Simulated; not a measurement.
**LuSn₇O₁₆ (cell with a defect): density, localisation and related maps**

Input file:

```
crystal:
  lattice:
    - [-4.7684401835, 4.7684401835, 0.0]
    - [-4.7684401835, -4.7684401835, 0.0]
    - [4.7684401835, 0.0, 6.42479141]
  atoms:
    - { symbol: Lu, position: [0.625, 0.125, 0.25], spin: 0.143 }
    - { symbol: Sn, position: [0.875, 0.375, 0.75] }
    - { symbol: Sn, position: [0.125, 0.625, 0.25] }
    - { symbol: Sn, position: [0.375, 0.875, 0.75] }
    - { symbol: Sn, position: [0.0, 1.0, 0.0] }
    - { symbol: Sn, position: [0.25, 0.25, 0.5] }
    - { symbol: Sn, position: [0.5, 0.5, 0.0] }
    - { symbol: Sn, position: [0.75, 0.75, 0.5] }
    - { symbol: O, position: [0.9312544396, 0.125, 0.25], spin: 0.143 }
    - { symbol: O, position: [0.1812544396, 0.375, 0.75] }
    - { symbol: O, position: [0.4312544396, 0.625, 0.25] }
    - { symbol: O, position: [0.6812544396, 0.875, 0.75] }
    - { symbol: O, position: [0.3187455604, 0.125, 0.25], spin: 0.143 }
    - { symbol: O, position: [0.5687455604, 0.375, 0.75] }
    - { symbol: O, position: [0.8187455604, 0.625, 0.25] }
    - { symbol: O, position: [0.0687455604, 0.875, 0.75] }
    - { symbol: O, position: [0.5, 0.1937455604, 0.0], spin: 0.143 }
    - { symbol: O, position: [0.75, 0.4437455604, 0.5], spin: 0.143 }
    - { symbol: O, position: [0.0, 0.6937455604, 0.0] }
    - { symbol: O, position: [0.25, 0.9437455604, 0.5] }
    - { symbol: O, position: [0.5, 0.8062544396, 0.0], spin: 0.143 }
    - { symbol: O, position: [0.75, 0.0562544396, 0.5], spin: 0.143 }
    - { symbol: O, position: [0.0, 0.3062544396, 0.0] }
    - { symbol: O, position: [0.25, 0.5562544396, 0.5] }
  host:
    lattice:
      - [4.7684401835, 0.0, 0.0]
      - [0.0, 4.7684401835, 0.0]
      - [0.0, 0.0, 3.212395705]
    atoms:
      - { symbol: Sn, position: [0.5, 0.5, 0.5] }
      - { symbol: Sn, position: [0.0, 0.0, 0.0] }
      - { symbol: O, position: [0.1937455604, 0.8062544396, 0.5] }
      - { symbol: O, position: [0.8062544396, 0.1937455604, 0.5] }
      - { symbol: O, position: [0.3062544396, 0.3062544396, 0.0] }
      - { symbol: O, position: [0.6937455604, 0.6937455604, 0.0] }
basis:
  ecutwfc: 420
  xc_grid: 2
kpoints:
  mp_grid: { grid: [3, 3, 3], shift: [0.0, 0.0, 0.0] }
hamiltonian:
  xc: pbesol
scf:
  occupations: { method: gaussian, width: 0.02 }
  lower_state_search: "off"
output:
  forces: true
  stress: false
  eigenvalues: true
  populations: true
  charged_corrections:
    defect_position: [0.625, 0.125, 0.25]
    epsilon: [[13.4816, 0.0, 0.0], [0.0, 13.4816, 0.0], [0.0, 0.0, 10.4263]]
  write_density: true
  write_potential: true
  elf: true
  volumetric_format: npy
magnetization:
  spin_polarized: true
relax:
  adjacent_minimum: "off"
  f_tol: 0.03
  max_steps: 40
```

Command:

```sh
dft run input.yaml --threads 8 --pin off --max-ram 16384MiB --backend cpu --events-out ev --progress --plain --runs-dir out
```

The fields are those of the run's last geometry, not of the input's.

Spin-polarised.

Computed with an electronic-structure code, DFT PBEsol, scalar-relativistic, plane waves, PAW.

Core electrons are frozen (PAW), and the valence fields are smoothed inside the atomic spheres.

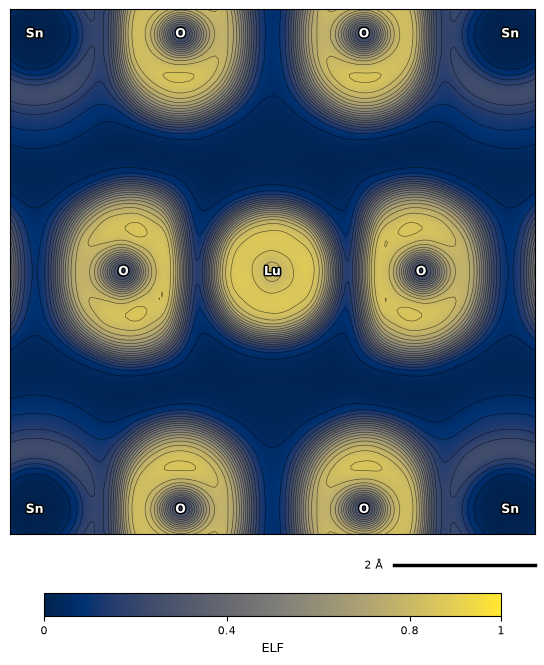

Figure 1. Electron localisation function on the (001) plane of the calculation cell.

> Interpret the plot.

Atoms in the plane: Lu, Sn and O. Lu–O (2.11 Å): the ELF peaks at about 0.85 in the valence shell of O, 0.6 Å from its nucleus, and drops to about 0.15 between the two atoms (no shared electron pair shows on this line). Sn–O (2.07 Å): the ELF peaks at about 0.85 in the valence shell of O, 0.6 Å from its nucleus, and is about 0.25 at the midpoint: no shared electron pair shows on this line. The ELF also peaks beside O, away from the bonds: lone-pair regions. The features right at Lu lie inside the PAW spheres, where the map follows smoothed inner orbitals and isn't to be read closely.

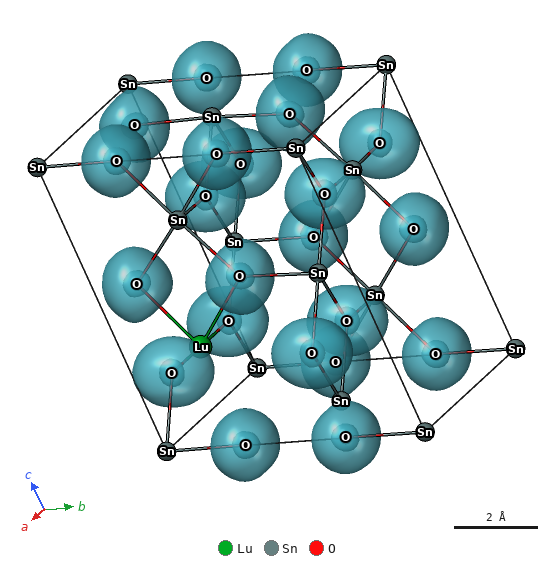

Figure 2. Isosurface of the electron localisation function at 0.65 (cyan), seen at an oblique angle. Only the valence region is drawn (cores and ρ < 0.01 e/Å³ removed). Sticks mark near contacts.

> What do the ELF domains correspond to?

At this value the surface marks out 16 regions wrapped around O (the valence shell of each), counted in one cell of 24 atoms. Any copies at cell faces, edges or corners count once.


Sn–O (2.02 Å): the ELF peaks at about 0.80 in the valence shell of O, 0.6 Å from its nucleus, and is about 0.25 at the midpoint (no localised pair shows between them).

> Metal or insulator at this level of theory?

It has no gap at the Fermi level at this level of theory.

The PBEsol relaxation behind this (24 atoms in its input) took 70 s of wall time on 8 threads of Arm Neoverse V1, with a peak memory of 1.8 GiB. The machine was shared, and the program was a development build.
